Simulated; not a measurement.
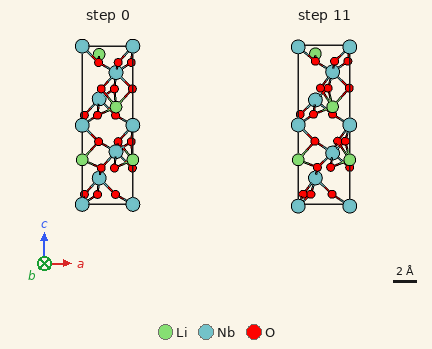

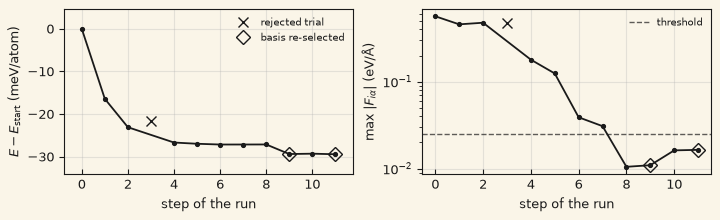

First and last geometry of a relaxation of crystalline LiNb$_{2}$O$_{6}$ (set up in R3), with the history of the run. The picture is a ball-and-stick view of the conventional cell (3 times the calculation's cell), seen along the b axis. Lengths and directions refer to the drawn axes.

Case: 1 of 2 Li taken out, relaxed.

All numbers below come from DFT PBE+D3(BJ), scalar-relativistic, plane waves, PAW.

The input:
```yaml
crystal:
  lattice:
    - [2.5660866412, 1.481530813, 4.6290640286]
    - [-2.5660866412, 1.481530813, 4.6290640286]
    - [0.0, -2.9630616261, 4.6290640286]
  atoms:
    - { symbol: Li, position: [0.2817721754, 0.2817721754, 0.2817721754] }
    - { symbol: Nb, position: [7.15063e-05, 7.15063e-05, 7.15063e-05] }
    - { symbol: Nb, position: [0.5000715063, 0.5000715063, 0.5000715063] }
    - { symbol: O, position: [0.1057520062, 0.3646878709, 0.7195314413] }
    - { symbol: O, position: [0.7195314413, 0.1057520062, 0.3646878709] }
    - { symbol: O, position: [0.3646878709, 0.7195314413, 0.1057520062] }
    - { symbol: O, position: [0.2195314413, 0.8646878709, 0.6057520062] }
    - { symbol: O, position: [0.8646878709, 0.6057520062, 0.2195314413] }
    - { symbol: O, position: [0.6057520062, 0.2195314413, 0.8646878709] }
basis:
  ecutwfc: 420
kpoints:
  mp_grid: { grid: [6, 6, 6] }
hamiltonian:
  xc: pbe
  dispersion: d3bj
scf:
  occupations: { method: gaussian, width: 0.1 }
output:
  forces: true
  stress: true
  eigenvalues: true
relax:
  adjacent_minimum: "off"
  f_tol: 0.025
  max_steps: 70
  cell: { stress_tol: 0.12 }
```

Run as
```bash
dft run input.yaml --threads 2 --pin off --max-ram 5120MiB --backend cpu --events-out ev --progress --plain --runs-dir out
```

Question: Read the history and describe the run.

Answer: It converged. The largest moves relative to the cell, 0.29 Å, are those of O4, O5 and O6. O6 goes along [−1 −1 0]. Largest moves by element: O 0.29 Å, Nb 0.14 Å, Li 0.02 Å. Cell: a = b 5.132 → 5.222 Å (+1.7 %), c 13.887 → 13.959 Å (+0.5 %). Volume +4.0 %. Near-neighbour distances that change, for instance: Nb2–O7 2.136 → 2.068 Å, Nb3–O4 2.136 → 2.078 Å, Nb2–O4 1.884 → 1.908 Å, Nb3–O7 1.884 → 1.903 Å. Among the angles between lasting bonds that change: Nb2–O5–Nb3 138.5° → 155.2°, O4–Nb3–O7 88.4° → 96.3°, O7–Nb2–O8 79.7° → 87.0°. The space group stays R3 (No. 146). After 8 accepted moves (11 points after the start) the energy has fallen by 29.4 meV per atom. Largest force component: 0.57 eV/Å at the start, 0.016 eV/Å at the end. The pressure goes from −1.12 to 0.01 GPa. The line search rejected the trial step at point 3 of the run, counted from 0. The SCF was repeated twice at an unchanged geometry on a basis and grid sized afresh for the cell, which shifted the energy by 2.2 meV per atom at most.

Limits of the set-up: an odd number of electrons was run without spin polarisation, which fails if the electron would localise.

Run time: the PBE+D3(BJ) cell relaxation behind this (9 atoms in its input) took 1.7 min (wall time) on 2 threads of Arm Neoverse V2, with a peak memory of 0.46 GiB. The host was shared, so the time is rough. The program was a development build.
